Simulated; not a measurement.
Consider this structure.

```xyz
3
Lattice="3.4911 0.0000 0.0000 -1.7455 3.0234 0.0000 0.0000 0.0000 18.3151" Properties=species:S:1:pos:R:3 pbc="T T T"
Te    0.0000    2.0156    7.3542
Te    0.0000    2.0156   10.9609
Mo   -1.7455    3.0234    9.1576
```

**What structure is this?**

It has the composition Te2Mo. The cell comprises 1 formula unit: 2 Te, 1 Mo. About every Te there are three Mo in a trigonal pyramidal arrangement at 2.70 Å. Mo is coordinated by six Te in a trigonal prismatic arrangement at 2.70 Å. The contacts within bonding distance build Te2Mo layers parallel to (001).

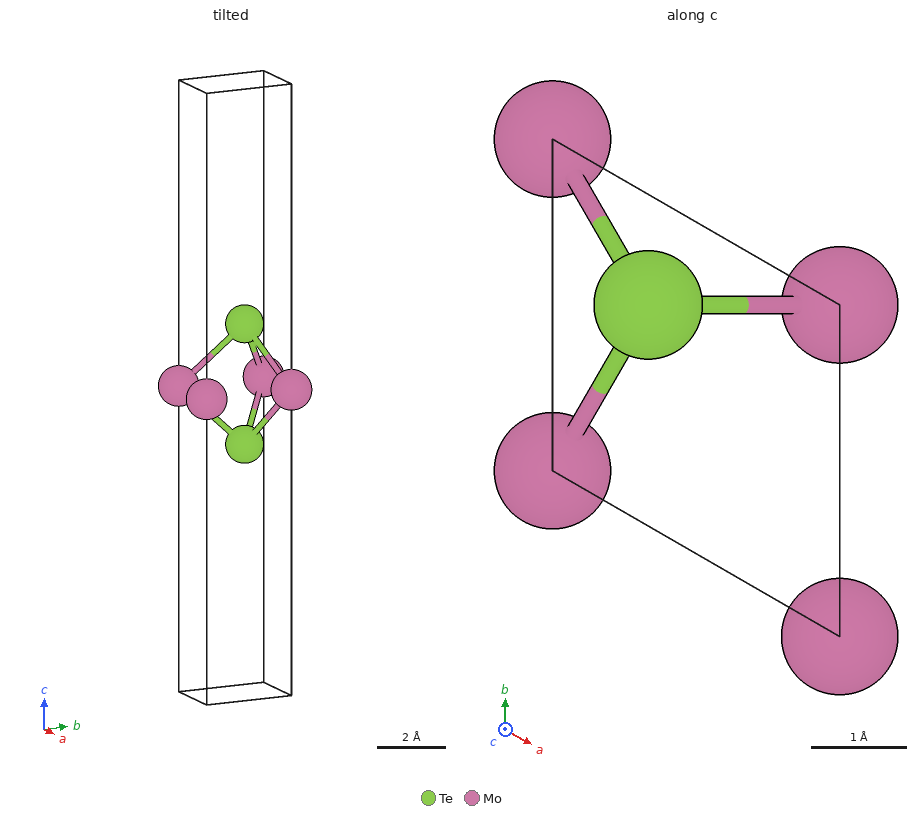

This ball-and-stick model is shown slightly off an axis and along the c axis. The simulation cell is outlined; an atom on or near a face, edge or corner is repeated at each equivalent position. Colours: tellurium green, molybdenum pink.

It goes back to a structure listed in the Materials Project. Later steps of the study changed the cell or its atoms. The atoms were relaxed in a fixed cell with DFT PBEsol, scalar-relativistic, plane waves, PAW.

Run time: the PBEsol relaxation behind this (3 atoms in its input) took 33 s (wall time) on one thread of Intel Xeon Platinum 8559C (Emerald Rapids), with a peak memory of 0.52 GiB. Command: `dft run input.yaml --threads 1 --pin off --max-ram 2560MiB --backend cpu --events-out ev --progress --plain --runs-dir out`. The host was shared, and the program was a development build.
